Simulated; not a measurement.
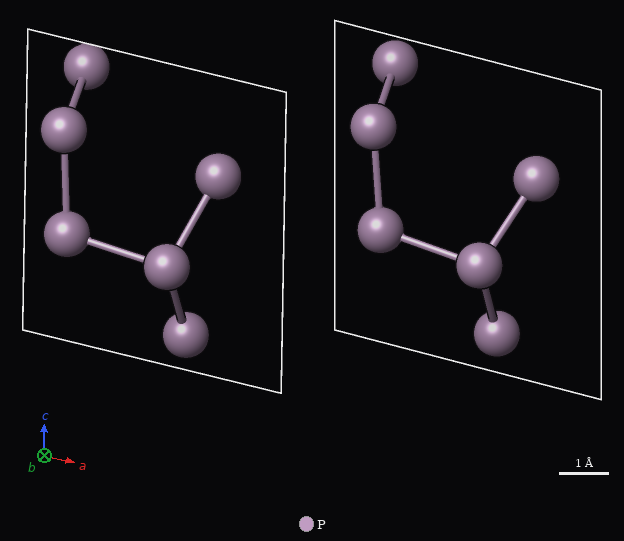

Two geometries of crystalline P (set up in Pm), drawn at one scale. One is the start of a relaxation, the other its converged end. The picture is a ball-and-stick view of the cell of the calculation, seen along the b axis.

The calculation used DFT PBEsol, scalar-relativistic, plane waves, PAW. Set-up: plane-wave cutoff 420 eV; k-point mesh 6 × 2 × 6; occupations gaussian; smearing width 0.02 eV; no spin polarisation; cell and atoms relaxed; force threshold 0.005 eV/Å; at most 80 steps.

Question: Which geometry has the lower energy?

Answer: The left one is the relaxed one. Over 6 accepted moves (8 points after the start) the energy falls by 9.2 meV per atom. Largest force component: 0.33 eV/Å at the start, 0.0028 eV/Å at the end. Pressure: −0.07 GPa at the start and 0.00 GPa at the end. The line search rejected the trial step at point 6 of the run, counted from 0. The SCF was repeated once at an unchanged geometry on a basis and grid sized afresh for the cell, which shifted the energy by 0.1 meV per atom at most. A P atom moves most relative to the cell: 0.14 Å along [2 0 −1]. The volume changes by −5.1 %, with a 5.635 → 5.440 Å (−3.5 %), b 19.632 → 19.687 Å (+0.3 %), c 6.326 → 6.151 Å (−2.8 %), β 104.7° → 102.8°. Near-neighbour distances that change, for instance: P–P 2.201 → 2.213 Å, P–P 2.228 → 2.238 Å. Bond angles that change, for instance: P–P–P 107.5° → 104.0°, P–P–P 108.0° → 104.8°, P–P–P 94.3° → 91.2°. The space group stays Pm (No. 6). The run took roughly 13 core-minutes on a shared host.
